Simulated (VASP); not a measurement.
# Efg calculation, with input and output: Al$_{15}$SbO$_{24}$ (part 3 of 4)

Continued. System: Al$_{15}$SbO$_{24}$ (defect cell, 40 atoms in the cell). Method: Kohn-Sham DFT of a periodic cell, revPBE, VASP PAW PBE potentials, recommended, no spin polarisation (VASP 6.6.1); cutoff 520 eV, 3×3×3 k-mesh, fermi-dirac of 0.01 eV. The structure derives from an entry of the Crystallography Open Database.

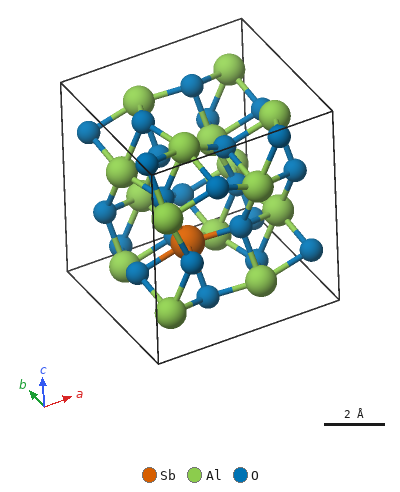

*The structure (ball-and-stick view of the cell of the calculation, seen at an oblique angle).*

**Parts of OUTCAR, continued**
```
     64       4.4744      2.00000
     65       4.4966      2.00000
     66       4.6138      2.00000
     67       4.6743      2.00000
     68       4.7288      2.00000
     69       4.7562      2.00000
     70       4.8424      2.00000
     71       4.8874      2.00000
     72       5.0588      2.00000
     73       5.1106      2.00000
     74       5.1276      2.00000
     75       5.2103      2.00000
     76       5.2633      2.00000
     77       5.2992      2.00000
     78       5.3246      2.00000
     79       5.3749      2.00000
     80       5.3974      2.00000
     81       5.5901      2.00000
     82       5.6445      2.00000
     83       5.6918      2.00000
     84       5.7660      2.00000
     85       5.8116      2.00000
     86       5.8641      2.00000
     87       5.9573      2.00000
     88       6.0399      2.00000
     89       6.0898      2.00000
     90       6.1499      2.00000
     91       6.1920      2.00000
     92       6.2493      2.00000
     93       6.2959      2.00000
     94       6.3735      2.00000
     95       6.4214      2.00000
     96       6.4616      2.00000
     97      13.2669      2.00000
     98      14.9652      0.00000
     99      15.3240      0.00000
    100      15.5390      0.00000
    101      15.8556      0.00000
    102      15.8735      0.00000
    103      16.0056      0.00000
    104      16.1481      0.00000
    105      16.3189      0.00000
    106      16.4742      0.00000
    107      16.5795      0.00000
    108      16.6608      0.00000
    109      16.7518      0.00000
 [bands above 109 left out]

------------------------ aborting loop because EDIFF is reached ----------------------------------------

  FORCE on cell =-STRESS in cart. coord.  units (eV):
  Direction    XX          YY          ZZ          XY          YZ          ZX
  --------------------------------------------------------------------------------------
  -------------------------------------------------------------------------------------
  Total       64.6663926     64.6663926     59.2009809      0.0000001     -0.0000000      0.0000000
  in kB      304.6620600    304.6620600    278.9129261      0.0000005     -0.0000000      0.0000000
  external PRESSURE =     296.0790154 kB  Pullay stress =       0.0000000 kB

 VOLUME and BASIS-vectors are now :
 -----------------------------------------------------------------------------
  energy-cutoff  :      520.00
  volume of cell :      340.07
      direct lattice vectors                 reciprocal lattice vectors
    -4.760500000 -2.748475957  4.331866667    -0.105030984 -0.060639667  0.076949121
     4.760500000 -2.748475957  4.331866667     0.105030984 -0.060639667  0.076949121
     0.000000000  5.496951913  4.331866667     0.000000000  0.121279334  0.076949121

 POSITION                                       TOTAL-FORCE (eV/Angst)
 -----------------------------------------------------------------------------------
      0.00000     -0.00000      4.57653         0.000000     -0.000000      2.216831
      0.00000     -2.74848      8.90840         0.082686     -0.001192      0.030928
     -2.38025      1.37424      8.90840        -0.042375     -0.071012      0.030928
      2.38025      1.37424      8.90840        -0.040311      0.072204      0.030928
      0.00000     -0.00000      1.92127         0.000000      0.000000     -1.611289
      0.00000     -2.74848      6.25314         0.022092     -0.500947      0.271241
     -2.38025      1.37424      6.25314        -0.444879      0.231341      0.271241
      2.38025      1.37424      6.25314         0.422787      0.269606      0.271241
      0.00000     -0.00000      8.41907         0.000000     -0.000000      0.192073
      0.00000      2.74848      4.08720         0.003179      1.162839     -0.135648
      2.38025     -1.37424      4.08720         1.005459     -0.584173     -0.135648
     -2.38025     -1.37424      4.08720        -1.008638     -0.578667     -0.135648
      0.00000     -0.00000     11.07433         0.000000      0.000000     -0.048874
      0.00000      2.74848      6.74246         0.088264     -0.091255     -0.092480
      2.38025     -1.37424      6.74246        -0.123161     -0.030811     -0.092480
     -2.38025     -1.37424      6.74246         0.034897      0.122066     -0.092480
     -0.92030      1.37424      7.58077         0.001962     -0.012161     -0.076101
      3.84020      1.37424      7.58077        -0.034607     -0.028078      0.020521
      1.45995     -0.00000      3.24890         3.754059     -0.063074     -3.846648
      1.45995     -2.74848      7.58077         0.159425     -0.053928      0.209589
     -0.72998     -1.48412      7.58077         0.009551      0.007779     -0.076101
     -0.72998      1.26435      3.24890        -1.822406      3.282648     -3.846648
      1.65027      2.63859      7.58077        -0.033010      0.165030      0.209589
     -3.11023      2.63859      7.58077         0.041620     -0.015932      0.020521
      1.65027      0.10988      7.58077        -0.011513      0.004382     -0.076101
     -3.11023      0.10988      7.58077        -0.126416     -0.111102      0.209589
     -0.72998     -4.01283      7.58077        -0.007013      0.044010      0.020521
     -0.72998     -1.26435      3.24890        -1.931653     -3.219574     -3.846648
      0.92030     -1.37424      5.41483         4.392956     -6.576110      3.499180
     -3.84020     -1.37424      5.41483        -0.116542     -0.159625      0.087420
     -1.45995     -0.00000      9.74670         0.074382      0.020467     -0.030026
     -1.45995      2.74848      5.41483         0.052615     -0.231328     -0.187556
      0.72998      1.48412      5.41483         3.498600      7.092466      3.499180
      0.72998     -1.26435      9.74670        -0.054916      0.054184     -0.030026
     -1.65027     -2.63859      5.41483         0.174029      0.161230     -0.187556
      3.11023     -2.63859      5.41483         0.196510     -0.021116      0.087420
     -1.65027     -0.10988      5.41483        -7.891556     -0.516357      3.499180
      3.11023     -0.10988      5.41483        -0.226644      0.070098     -0.187556
      0.72998      4.01283      5.41483        -0.079968      0.180741      0.087420
      0.72998      1.26435      9.74670        -0.019466     -0.074650     -0.030026
 -----------------------------------------------------------------------------------
    total drift:                               -0.000000      0.000000     -0.003991

  FREE ENERGIE OF THE ION-ELECTRON SYSTEM (eV)
  ---------------------------------------------------
  free  energy   TOTEN  =      -271.0845997501 eV

  energy  without entropy=     -271.0845997501  energy(sigma->0) =     -271.08459975

 Electric field gradients (V/A^2)
---------------------------------------------------------------------
 ion       V_xx      V_yy      V_zz      V_xy      V_xz      V_yz
---------------------------------------------------------------------
   1     -22.713   -22.713    45.426     0.000     0.000     0.000
   2      -2.877    -3.404     6.281    -0.310    -0.254    -0.275
   3      -3.004    -3.278     6.281     0.383    -0.111     0.357
   4      -3.541    -2.740     6.281    -0.073     0.365    -0.082
   5      -3.026    -3.026     6.051    -0.000    -0.000     0.000
   6      -3.978    -2.349     6.328     0.512     0.333    -0.594
   7      -3.200    -3.128     6.328    -0.962    -0.681     0.009
   8      -2.313    -4.015     6.328     0.449     0.348     0.585
   9      -3.011    -3.011     6.021     0.000     0.000     0.000
  10      -3.799    -3.282     7.081     0.614     1.530     0.418
  11      -3.943    -3.138     7.081    -0.530    -0.404    -1.534
  12      -2.880    -4.201     7.081    -0.083    -1.127     1.117
  13      -3.044    -3.044     6.087    -0.000    -0.000     0.000
  14      -5.057    -1.953     7.010     0.510     0.318     1.410
  15      -3.171    -3.839     7.010    -1.599     1.062    -0.981
  16      -2.287    -4.723     7.010     1.089    -1.380    -0.429
  17       9.084    -6.199    -2.885     0.529     0.095   -32.163
  18       9.440    -5.892    -3.547    -0.298     0.014   -33.232
  19      10.468    -1.738    -8.730    -0.249     8.356   -33.024
  20      11.634    -6.342    -5.292     0.079     0.481   -32.894
  21      -1.920     4.805    -2.885    -6.882    27.807    16.164
  22       1.098     7.632    -8.730    -5.161    24.422    23.749
  23      -1.780     7.072    -5.292    -7.824    28.246    16.864
  24      -2.317     5.865    -3.547    -6.490    28.772    16.628
  25      -2.837     5.721    -2.885     6.353   -27.901    16.000
  26      -1.917     7.209    -5.292     7.745   -28.727    16.030
  27      -1.802     5.349    -3.547     6.788   -28.787    16.603
  28       1.529     7.201    -8.730     5.409   -32.778     9.276
  29       8.764   -12.484     3.720     8.625    -3.961   -28.761
  30       9.405    -7.222    -2.183    -0.788    -0.829   -34.178
  31       8.629    -5.751    -2.878    -0.129     0.048   -33.100
  32       9.113    -5.267    -3.846    -0.924    -1.067   -32.197
  33       0.297    -4.017     3.720   -13.513    26.888    10.950
  34      -2.267     5.145    -2.878    -6.162    28.641    16.592
  35      -2.472     6.319    -3.846    -5.765    28.417    15.175
  36      -3.747     5.930    -2.183    -6.806    30.014    16.371
  37     -14.641    10.921     3.720     4.888   -22.927    17.811
  38      -0.872     4.718    -3.846     6.689   -27.350    17.022
  39      -2.383     4.566    -2.183     7.593   -29.184    17.807
  40      -2.044     4.922    -2.878     6.291   -28.689    16.508
---------------------------------------------------------------------

 Electric field gradients after diagonalization (V/A^2)
 (convention: |V_zz| > |V_xx| > |V_yy|)
----------------------------------------------------------------------
 ion       V_xx      V_yy      V_zz     asymmetry (V_yy - V_xx)/ V_zz
----------------------------------------------------------------------
   1     -22.713   -22.713    45.426       0.000
   2      -3.561    -2.735     6.296       0.131
   3      -3.561    -2.735     6.296       0.131
   4      -3.561    -2.735     6.296       0.131
   5      -3.026    -3.026     6.051       0.000
   6      -4.149    -2.228     6.377       0.301
   7      -4.149    -2.228     6.377       0.301
   8      -4.149    -2.228     6.377       0.301
   9      -3.011    -3.011     6.021       0.000
  10      -4.311    -3.005     7.315       0.179
  11      -4.311    -3.005     7.315       0.179
  12      -4.311    -3.005     7.315       0.179
  13      -3.044    -3.044     6.087       0.000
  14      -5.139    -2.100     7.239       0.420
  15      -5.139    -2.100     7.239       0.420
  16      -5.139    -2.100     7.239       0.420
  17      27.669     9.084   -36.752       0.506
  18      28.535     9.438   -37.973       0.503
  19      29.753     9.433   -39.186       0.519
  20      27.086    11.632   -38.718       0.399
  21      27.669     9.084   -36.752       0.506
  22      29.753     9.433   -39.186       0.519
  23      27.086    11.632   -38.718       0.399
  24      28.535     9.438   -37.973       0.503
  25      27.669     9.084   -36.752       0.506
  26      27.086    11.632   -38.718       0.399
  27      28.535     9.438   -37.973       0.503
  28      29.753     9.433   -39.186       0.519
  29      29.009     5.728   -34.737       0.670
  30      29.569     9.431   -39.000       0.516
  31      28.818     8.628   -37.446       0.539
  32      27.649     9.156   -36.805       0.502
  33      29.009     5.728   -34.737       0.670
  34      28.818     8.628   -37.446       0.539
  35      27.649     9.156   -36.805       0.502
  36      29.569     9.431   -39.000       0.516
  37      29.009     5.728   -34.737       0.670
  38      27.649     9.156   -36.805       0.502
  39      29.569     9.431   -39.000       0.516
  40      28.818     8.628   -37.446       0.539
----------------------------------------------------------------------

           NMR quadrupolar parameters

 Cq : quadrupolar parameter    Cq=e*Q*V_zz/h
 eta: asymmetry parameters     (V_yy - V_xx)/ V_zz
 Q  : nuclear electric quadrupole moment in mb (millibarn)
----------------------------------------------------------------------
 ion       Cq(MHz)       eta       Q (mb)
----------------------------------------------------------------------
   1       0.110       0.000       1.000
   2       0.015       0.131       1.000
   3       0.015       0.131       1.000
   4       0.015       0.131       1.000
   5       0.015       0.000       1.000
   6       0.015       0.301       1.000
   7       0.015       0.301       1.000
   8       0.015       0.301       1.000
   9       0.015       0.000       1.000
  10       0.018       0.179       1.000
  11       0.018       0.179       1.000
  12       0.018       0.179       1.000
  13       0.015       0.000       1.000
  14       0.018       0.420       1.000
  15       0.018       0.420       1.000
  16       0.018       0.420       1.000
  17      -0.089       0.506       1.000
  18      -0.092       0.503       1.000
  19      -0.095       0.519       1.000
  20      -0.094       0.399       1.000
  21      -0.089       0.506       1.000
  22      -0.095       0.519       1.000
  23      -0.094       0.399       1.000
  24      -0.092       0.503       1.000
  25      -0.089       0.506       1.000
  26      -0.094       0.399       1.000
  27      -0.092       0.503       1.000
  28      -0.095       0.519       1.000
  29      -0.084       0.670       1.000
  30      -0.094       0.516       1.000
  31      -0.091       0.539       1.000
  32      -0.089       0.502       1.000
  33      -0.084       0.670       1.000
  34      -0.091       0.539       1.000
  35      -0.089       0.502       1.000
  36      -0.094       0.516       1.000
  37      -0.084       0.670       1.000
  38      -0.089       0.502       1.000
  39      -0.094       0.516       1.000
  40      -0.091       0.539       1.000
----------------------------------------------------------------------
```

**CONTCAR**
```
Al15SbO24
   1.00000000000000
    -4.7605000000000004   -2.7484759565000001    4.3318666666999999
     4.7605000000000004   -2.7484759565000001    4.3318666666999999
     0.0000000000000000    5.4969519129000002    4.3318666666999999
  Sb              Al              O
     1    15    24
Direct
     0.3521599999999978    0.3521599999999978    0.3521599999999978
     0.8521599999999978    0.8521599999999978    0.3521599999999978
     0.8521599999999978    0.3521599999999978    0.8521599999999978
     0.3521599999999978    0.8521599999999978    0.8521599999999978
     0.1478400000000022    0.1478400000000022    0.1478400000000022
     0.6478400000000022    0.6478400000000022    0.1478400000000022
     0.6478400000000022    0.1478400000000022    0.6478400000000022
     0.1478400000000022    0.6478400000000022    0.6478400000000022
     0.6478400000000022    0.6478400000000022    0.6478400000000022
     0.1478400000000022    0.1478400000000022    0.6478400000000022
     0.1478400000000022    0.6478400000000022    0.1478400000000022
     0.6478400000000022    0.1478400000000022    0.1478400000000022
     0.8521599999999978    0.8521599999999978    0.8521599999999978
     0.3521599999999978    0.3521599999999978    0.8521599999999978
     0.3521599999999978    0.8521599999999978    0.3521599999999978
     0.8521599999999978    0.3521599999999978    0.3521599999999978
     0.5966600000000000    0.4033400000000000    0.7500000000000000
     0.0966600000000000    0.9033400000000000    0.7500000000000000
     0.0966600000000000    0.4033400000000000    0.2500000000000000
     0.5966600000000000    0.9033400000000000    0.2500000000000000
     0.7500000000000000    0.5966600000000000    0.4033400000000000
     0.2500000000000000    0.0966600000000000    0.4033400000000000
     0.2500000000000000    0.5966600000000000    0.9033400000000000
     0.7500000000000000    0.0966600000000000    0.9033400000000000
     0.4033400000000000    0.7500000000000000    0.5966600000000000
     0.9033400000000000    0.2500000000000000    0.5966600000000000
     0.9033400000000000    0.7500000000000000    0.0966600000000000
     0.4033400000000000    0.2500000000000000    0.0966600000000000
     0.4033400000000000    0.5966600000000000    0.2500000000000000
     0.9033400000000000    0.0966600000000000    0.2500000000000000
     0.9033400000000000    0.5966600000000000    0.7500000000000000
     0.4033400000000000    0.0966600000000000    0.7500000000000000
     0.2500000000000000    0.4033400000000000    0.5966600000000000
     0.7500000000000000    0.9033400000000000    0.5966600000000000
     0.7500000000000000    0.4033400000000000    0.0966600000000000
     0.2500000000000000    0.9033400000000000    0.0966600000000000
     0.5966600000000000    0.2500000000000000    0.4033400000000000
     0.0966600000000000    0.7500000000000000    0.4033400000000000
     0.0966600000000000    0.2500000000000000    0.9033400000000000
     0.5966600000000000    0.7500000000000000    0.9033400000000000

  0.00000000E+00  0.00000000E+00  0.00000000E+00
  0.00000000E+00  0.00000000E+00  0.00000000E+00
  0.00000000E+00  0.00000000E+00  0.00000000E+00
  0.00000000E+00  0.00000000E+00  0.00000000E+00
  0.00000000E+00  0.00000000E+00  0.00000000E+00
  0.00000000E+00  0.00000000E+00  0.00000000E+00
  0.00000000E+00  0.00000000E+00  0.00000000E+00
  0.00000000E+00  0.00000000E+00  0.00000000E+00
  0.00000000E+00  0.00000000E+00  0.00000000E+00
  0.00000000E+00  0.00000000E+00  0.00000000E+00
  0.00000000E+00  0.00000000E+00  0.00000000E+00
  0.00000000E+00  0.00000000E+00  0.00000000E+00
  0.00000000E+00  0.00000000E+00  0.00000000E+00
  0.00000000E+00  0.00000000E+00  0.00000000E+00
  0.00000000E+00  0.00000000E+00  0.00000000E+00
  0.00000000E+00  0.00000000E+00  0.00000000E+00
  0.00000000E+00  0.00000000E+00  0.00000000E+00
  0.00000000E+00  0.00000000E+00  0.00000000E+00
  0.00000000E+00  0.00000000E+00  0.00000000E+00
  0.00000000E+00  0.00000000E+00  0.00000000E+00
  0.00000000E+00  0.00000000E+00  0.00000000E+00
  0.00000000E+00  0.00000000E+00  0.00000000E+00
  0.00000000E+00  0.00000000E+00  0.00000000E+00
  0.00000000E+00  0.00000000E+00  0.00000000E+00
  0.00000000E+00  0.00000000E+00  0.00000000E+00
  0.00000000E+00  0.00000000E+00  0.00000000E+00
  0.00000000E+00  0.00000000E+00  0.00000000E+00
  0.00000000E+00  0.00000000E+00  0.00000000E+00
  0.00000000E+00  0.00000000E+00  0.00000000E+00
  0.00000000E+00  0.00000000E+00  0.00000000E+00
  0.00000000E+00  0.00000000E+00  0.00000000E+00
  0.00000000E+00  0.00000000E+00  0.00000000E+00
  0.00000000E+00  0.00000000E+00  0.00000000E+00
  0.00000000E+00  0.00000000E+00  0.00000000E+00
  0.00000000E+00  0.00000000E+00  0.00000000E+00
  0.00000000E+00  0.00000000E+00  0.00000000E+00
  0.00000000E+00  0.00000000E+00  0.00000000E+00
  0.00000000E+00  0.00000000E+00  0.00000000E+00
  0.00000000E+00  0.00000000E+00  0.00000000E+00
  0.00000000E+00  0.00000000E+00  0.00000000E+00
```

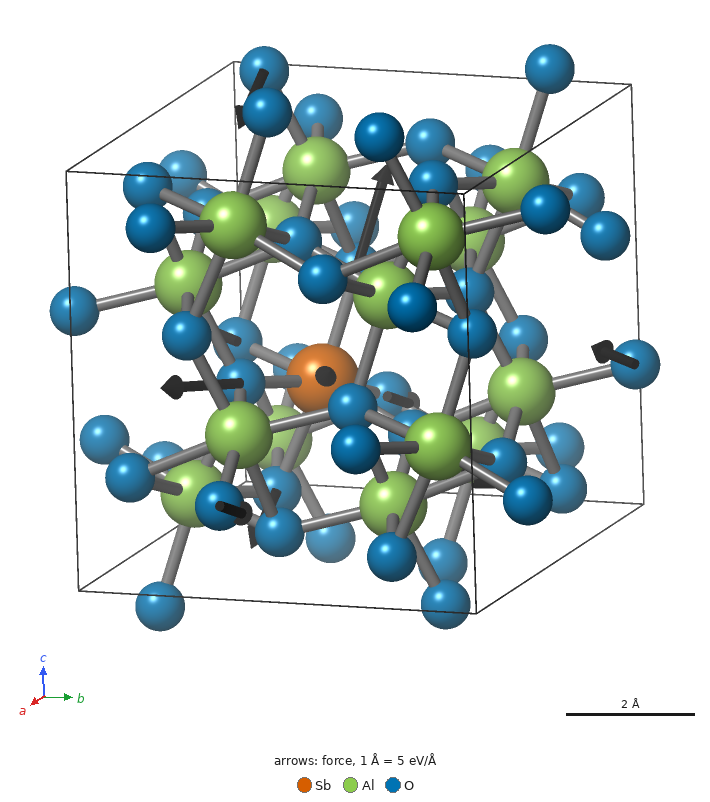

*Forces on the atoms as black arrows (ball-and-stick view of the cell of the calculation, seen slightly off an axis; bonded neighbours outside the cell are drawn too); the smallest are left out.*

The largest act on O29, O33, O37 (8.65 eV/Å); O19, O22, O28 (5.38 eV/Å). Atoms are counted from 1 in the order of the input and aren't labelled in the picture. The geometry is not a stationary point of this energy.

This output came from the following input.

**INCAR**
```
PREC = Accurate
ENCUT = 520
EDIFF = 1E-8
ISMEAR = -1
SIGMA = 0.01
LREAL = Auto
LASPH = T
NELM = 100
ALGO = Fast
ISIF = 2
LWAVE = F
LCHARG = F
GGA = RE
LEFG = T
NBANDS = 123
```

**KPOINTS**
```
regular mesh
0
Gamma
  3 3 3
```

Timing: the VASP run behind this (40 atoms in its input) took 7.8 min of wall time on one MPI rank of Intel Xeon 6975P-C (Granite Rapids). Command: `mpirun -np 1 vasp_std > vasp.out`. The host was shared with other jobs, which can slow a run.
